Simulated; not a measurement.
**Geometry relaxation of Ge (part 2 of 2)**

Ge (slab, 6 atoms in the cell); DFT PBEsol, scalar-relativistic, plane waves, PAW, no spin polarisation; cutoff 420 eV, 9×9×1 k-mesh, Gaussian smearing of 0.1 eV. The structure derives from a Materials Project entry. The input holds or restrains some coordinates. It belongs to a series of runs on one base structure; here: clean slab, lower half held.

```
WARN: The input density's exchange-correlation potential varies sharply where the density is thin. Do not read a vacuum level from v_tot or v_xc, or from such a field of the output density. On a cell that repeats whose density bears no net charge and no dipole along the vacuum's axis use v_es (v_loc + v_h of the components); under efield.dipole_correction with no amplitude use v_es + v_field, which holds any external_charges[].barrier, or the levels of the report's work_function block, which leave it out; under a non-zero efield.amplitude the vacuum is tilted and has no level; on a cell that repeats and bears such a dipole with no correction it is tilted too, and efield.dipole_correction with no amplitude gives each side of its ramp a level where efield: is served; in a cell that repeats whose density bears a net charge (total_charge, or a fill off its count) it is curved and has none; of a slab under crystal.periodic whose density bears no net charge use v_es, which has a level on each side, short of where the two are joined; of another it falls or rises all the way out and has none; of a slab beside external_charges read slab_vacuum_level instead, which it has where they leave it neutral. The grid or the basis barely resolves most such structure, and the values can differ between equally converged runs; as a rule a tighter scf.convergence.dr2_threshold does not remove it. Where the density itself ripples (under the LDA too) a higher basis.ecutwfc lessens it. The files hold the spikes' plane waves up to the density's cutoff. Files: v_tot and the like, and their columns of v_z.tsv (output.write_potential); v_xc and the like, and their columns of v_comp_z.tsv (output.write_potential_components); where files of the output density stand in their place, no point of their own thin density is over the threshold below, and this is of outcome.potential() and, of a run that writes arrays (npy), the arrays of these names. Measured: with its Gaussian average of σ = 0.25 Å subtracted twice, the exchange-correlation potential is over 0.1 eV at 1 of the grid points where the equally averaged density (valence and model cores) is under 1e-3 e/Å³, and 0.102 eV at the most among them, at an averaged density of 5.5e-8 e/Å³. See output.write_potential in the manual, Limitations
SCF converged after 2 iterations
Free energy (F): -25518.870289 eV
Harris-Foulkes:  -25518.870289 eV  (|F-HF|=6.64e-8)
Internal energy: -25518.843165 eV  (E = F + TS)
E sigma→0 (E₀):  -25518.856727 eV
Entropy (-TS):   -0.027124 eV (-4.521 meV/atom)
Fermi energy:    0.496695 eV
Dipole field:    D = 0.003524 V/Å  (p = 0.006582 e·Å, saw-weighted, corrected)
Work function:   Φ+ = 4.5706 eV   Φ− = 4.6567 eV
Levels:          The Fermi level and band energies are counted from a zero that moves with the ramp; work functions are not
--- Per-component energies (eV) ---
  E_band       = -1541.963726
  E_kinetic    = 666.268803
  E_local      = -84670.231979  (includes V_loc(G=0)·N_el)
  E_nonlocal   = 2516.315622
  E_hartree    = 41100.828586
  E_xc         = -447.838199
  E_vxc        = -385.510790  (∫ρ·V_xc dr)
  E_paw        = -11869.582135  (= ΣΔE_a)
  E_vpaw       = -1870.413094  (= ΣTr[D̂ρ^β])
  E_aug_tail   = 0.001977  (compensation charges beyond the density's cutoff)
  E_efield     = 0.000012  (sawtooth field / dipole correction)
  E_vefield    = -0.000459  (∫n·V_field dr)
  E_ewald      = 27179.886531
  E_core_change = 5.507617  (= ΣΔE_core)
  E_smearing   = -0.027124  (= −TS)
  E_closure    = 0.000000  (closes the sum)
  Σ components = -25518.870289   (vs F -25518.870289, Δ=0.00e0)
--- Forces (eV/Å), atoms counted from 1 ---
  atom   1  Ge     0.00000000     0.00000000     0.13367613
  atom   2  Ge     0.00000000    -0.00000000    -0.34552238
  atom   3  Ge     0.00000000    -0.00000000     0.19889697
  atom   4  Ge     0.00000000     0.00000000     0.01372064
  atom   5  Ge     0.00000000     0.00000000    -0.01224970
  atom   6  Ge     0.00000000    -0.00000000     0.01150669
  max |Σ_I F_I| component: 2.84e-5 eV/Å
--- Band table (eV; the first three rows and the last of 12) ---
  k-point 0: bands = ["-24.0864", "-24.0864", "-24.0468", "-24.0223", "-24.0223", "-24.0206", "-23.9990", "-23.9990", "-23.9371", "-23.9371", "-23.9051", "-23.9051", "-23.8681", "-23.8526", "-23.8526", "-23.8388", "-23.8245", "-23.8245", "-23.7999", "-23.7999", "-23.7691", "-23.7538", "-23.7462", "-23.7462", "-23.7089", "-23.7089", "-23.6517", "-23.6517", "-23.6135", "-23.6135", "-11.6933", "-10.9810", "-10.2142", "-5.7599", "-3.6134", "-0.9597", "-0.4243", "-0.4243", "0.1507", "0.1507", "0.7259", "0.7259", "0.8729", "1.3240", "1.8370", "2.0876", "3.5268", "3.5268", "4.3645", "4.3645", "4.6657"]
  k-point 1: bands = ["-24.0913", "-24.0890", "-24.0507", "-24.0226", "-24.0179", "-24.0114", "-24.0003", "-23.9957", "-23.9339", "-23.9310", "-23.9071", "-23.9055", "-23.8703", "-23.8571", "-23.8563", "-23.8362", "-23.8254", "-23.8234", "-23.7988", "-23.7934", "-23.7682", "-23.7564", "-23.7551", "-23.7486", "-23.7040", "-23.7003", "-23.6610", "-23.6596", "-23.6104", "-23.6065", "-11.5592", "-10.8461", "-10.0761", "-5.7614", "-3.7111", "-1.7158", "-1.5384", "-0.9749", "-0.7051", "-0.1243", "0.1689", "0.4519", "1.4711", "1.9355", "2.4954", "3.0382", "3.5350", "3.9589", "4.2264", "4.7873", "4.8540"]
  k-point 2: bands = ["-24.0977", "-24.0935", "-24.0598", "-24.0206", "-24.0150", "-24.0032", "-23.9948", "-23.9785", "-23.9311", "-23.9198", "-23.9093", "-23.9046", "-23.8828", "-23.8678", "-23.8638", "-23.8272", "-23.8229", "-23.8137", "-23.8012", "-23.7837", "-23.7732", "-23.7716", "-23.7667", "-23.7329", "-23.6998", "-23.6866", "-23.6784", "-23.6724", "-23.6090", "-23.5949", "-11.1644", "-10.4493", "-9.6680", "-5.9500", "-4.3682", "-3.1623", "-2.9275", "-1.8048", "-1.2497", "-0.6633", "-0.0859", "0.2392", "0.8453", "2.1210", "2.4391", "3.1862", "4.4418", "4.5957", "4.7886", "5.2831", "5.4294"]
  k-point 11: bands = ["-24.1144", "-24.0928", "-24.0816", "-24.0367", "-23.9854", "-23.9769", "-23.9632", "-23.9385", "-23.9291", "-23.9234", "-23.9220", "-23.9189", "-23.8814", "-23.8738", "-23.8636", "-23.8476", "-23.8220", "-23.8122", "-23.7995", "-23.7817", "-23.7688", "-23.7659", "-23.7477", "-23.7434", "-23.7258", "-23.6988", "-23.6760", "-23.6592", "-23.6427", "-23.5578", "-8.9219", "-8.8998", "-7.7628", "-7.6311", "-7.0431", "-6.9401", "-3.9207", "-3.2862", "-2.6395", "-1.9470", "-1.9299", "0.3176", "0.3301", "3.0588", "3.5323", "3.6407", "4.8258", "6.1678", "6.1742", "6.7975", "7.1250"]
--- Relaxed structure (4 steps of the walk, 4 accepted, 0 SCFs on fresh bases) ---
  F+E_penalty+E_count = -25518.87028894 eV   max|allowed force component| = 1.372e-2 eV/Å
  atoms:
    - { symbol: Ge, position: [0.3333333333333332, 0.6666666666666665, 0.34798494199999996] }
    - { symbol: Ge, position: [0.6666666666666666, 0.33333333333333326, 0.3819637946] }
    - { symbol: Ge, position: [0.6666666666666666, 0.33333333333333326, 0.4830105737] }
    - { symbol: Ge, position: [0.3333333333333332, 0.6666666666666665, 0.5166326860011721] }
    - { symbol: Ge, position: [0.3333333333333332, 0.6666666666666665, 0.6195579274305613] }
    - { symbol: Ge, position: [0.6666666666666666, 0.33333333333333326, 0.651249880053522] }
```

Trajectory as extended XYZ (Å, eV, eV/Å), 4 frames, from step=1 to step=4
```
6
Lattice="3.9970 0.0000 0.0000 -1.9985 3.4615 0.0000 0.0000 0.0000 24.4263" Properties=species:S:1:pos:R:3:forces:R:3 step=1 energy=-25518.86312
Ge    0.0000    2.3077    8.5000    0.0000   0.0000   0.1297
Ge    1.9985    1.1538    9.3300    0.0000   0.0000  -0.3006
Ge    1.9985    1.1538   11.7982    0.0000   0.0000   0.1447
Ge    0.0000    2.3077   12.6282    0.0000   0.0000  -0.1447
Ge    0.0000    2.3077   15.0964    0.0000   0.0000   0.3006
Ge    1.9985    1.1538   15.9263    0.0000   0.0000  -0.1297
6
Lattice="3.9970 0.0000 0.0000 -1.9985 3.4615 0.0000 0.0000 0.0000 24.4263" Properties=species:S:1:pos:R:3:forces:R:3 step=2 energy=-25518.86886
Ge    0.0000    2.3077    8.5000    0.0000   0.0000   0.1264
Ge    1.9985    1.1538    9.3300    0.0000   0.0000  -0.3120
Ge    1.9985    1.1538   11.7982    0.0000   0.0000   0.2113
Ge    0.0000    2.3077   12.6334    0.0000   0.0000  -0.0930
Ge    0.0000    2.3077   15.1262    0.0000   0.0000   0.1251
Ge    1.9985    1.1538   15.9264    0.0000   0.0000  -0.0573
6
Lattice="3.9970 0.0000 0.0000 -1.9985 3.4615 0.0000 0.0000 0.0000 24.4263" Properties=species:S:1:pos:R:3:forces:R:3 step=3 energy=-25518.87029
Ge    0.0000    2.3077    8.5000    0.0000   0.0000   0.1337
Ge    1.9985    1.1538    9.3300    0.0000   0.0000  -0.3455
Ge    1.9985    1.1538   11.7982    0.0000   0.0000   0.1988
Ge    0.0000    2.3077   12.6194    0.0000   0.0000   0.0138
Ge    0.0000    2.3077   15.1335    0.0000   0.0000  -0.0123
Ge    1.9985    1.1538   15.9077    0.0000   0.0000   0.0115
6
Lattice="3.9970 0.0000 0.0000 -1.9985 3.4615 0.0000 0.0000 0.0000 24.4263" Properties=species:S:1:pos:R:3:forces:R:3 step=4 energy=-25518.87029
Ge    0.0000    2.3077    8.5000    0.0000   0.0000   0.1337
Ge    1.9985    1.1538    9.3300    0.0000   0.0000  -0.3455
Ge    1.9985    1.1538   11.7982    0.0000   0.0000   0.1989
Ge    0.0000    2.3077   12.6194    0.0000   0.0000   0.0137
Ge    0.0000    2.3077   15.1335    0.0000   0.0000  -0.0123
Ge    1.9985    1.1538   15.9077    0.0000   0.0000   0.0115
```

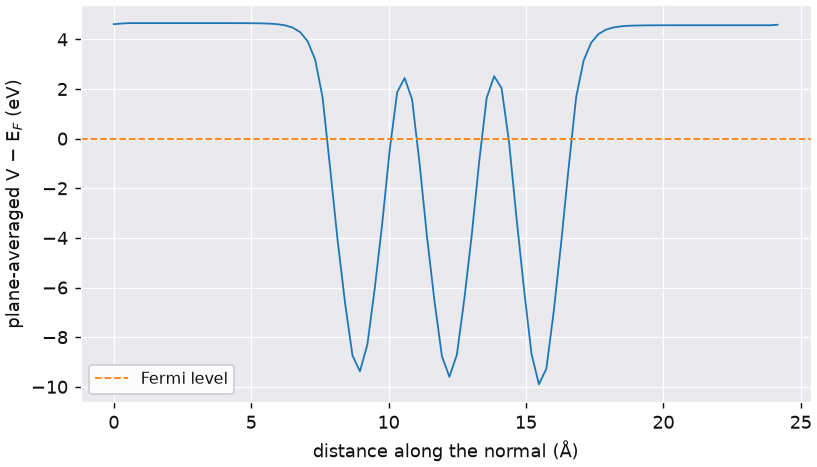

Plane average of the electrostatic potential energy of an electron across the cell, from the Fermi level. The vacuum level lies 4.57 eV above the Fermi level on the upper side and 4.66 eV on the lower.

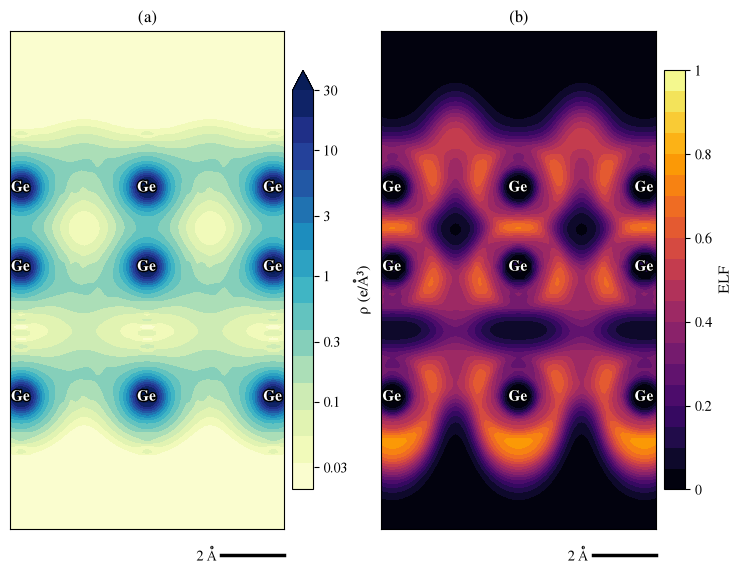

(a) valence charge density (pseudo); (b) ELF on the (100) plane of the calculation cell, a cut from vacuum to vacuum. The section cuts through Ge sites. Ge–Ge (2.51 Å): ρ at the midpoint is about 0.47 e/Å³, with its minimum of 0.41 e/Å³ about 1.1 Å from Ge; the ELF peaks at about 0.70 between the atoms. The density dies away to nearly zero in the vacuum. The fields are those of the smooth PAW valence density.

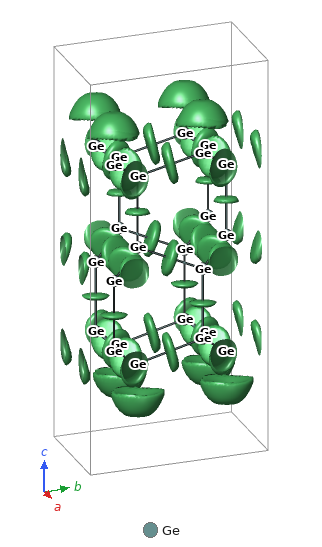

Isosurface of the ELF at 0.65 (green), seen at an oblique angle. Only the valence region is drawn (cores and ρ < 0.01 e/Å³ removed). Sticks mark near contacts. Along the contacts the grid gives the following. Ge–Ge (2.43 Å): the ELF peaks at about 0.75 between the atoms, which marks a shared electron pair. Ge–Ge (2.51 Å): the ELF peaks at about 0.70 between the atoms.

This output came from the following input.

Input file
```yaml
crystal:
  lattice:
    - [3.9969678642, 0.0, 0.0]
    - [-1.9984839321, 3.4614757085, 0.0]
    - [0.0, 0.0, 24.4263442894]
  atoms:
    - { symbol: Ge, position: [0.3333333333, 0.6666666667, 0.347984942] }
    - { symbol: Ge, position: [0.6666666667, 0.3333333333, 0.3819637946] }
    - { symbol: Ge, position: [0.6666666667, 0.3333333333, 0.4830105737] }
    - { symbol: Ge, position: [0.3333333333, 0.6666666667, 0.5169894263] }
    - { symbol: Ge, position: [0.3333333333, 0.6666666667, 0.6180362054] }
    - { symbol: Ge, position: [0.6666666667, 0.3333333333, 0.652015058] }
basis:
  ecutwfc: 420
kpoints:
  mp_grid: { grid: [9, 9, 1] }
hamiltonian:
  xc: pbesol
scf:
  occupations: { method: gaussian, width: 0.1 }
output:
  forces: true
  eigenvalues: true
  write_density: true
  write_potential: true
  elf: true
  volumetric_format: npy
relax:
  adjacent_minimum: "off"
  f_tol: 0.03
  max_steps: 70
  constraints: [{ sites: [0, 1, 2] }]
efield:
  axis: 3
  dipole_correction: true
  ramp_width: 0.04
```

Run as:
```bash
dft run input.yaml --threads 2 --pin off --max-ram 5120MiB --backend cpu --events-out ev --progress --plain --runs-dir out
```

Summary

| quantity | value |
| --- | --- |
| outcome | converged under the restraints of the input |
| electrons treated | 84 |
| free energy | −25518.8703 eV |
| work function, top face | 4.57 eV |
| work function, bottom face | 4.66 eV |
| Fermi energy | 0.497 eV |
| gap on the k-point mesh | none (metallic) |
| final volume | 337.95 Å³ |
| work function (upper face) | 4.57 eV |
| largest force (length of the vector) at the end, held atoms and coordinates included | 0.346 eV/Å |
| hardware | 2 threads of Arm Neoverse V2, 24 GiB of memory available, shared host |
| wall time | 35 s (CPU time 67 s) |
| peak memory | 0.62 GiB |

Remarks

The program warns: the exchange-correlation potential is rough where the density is thin.
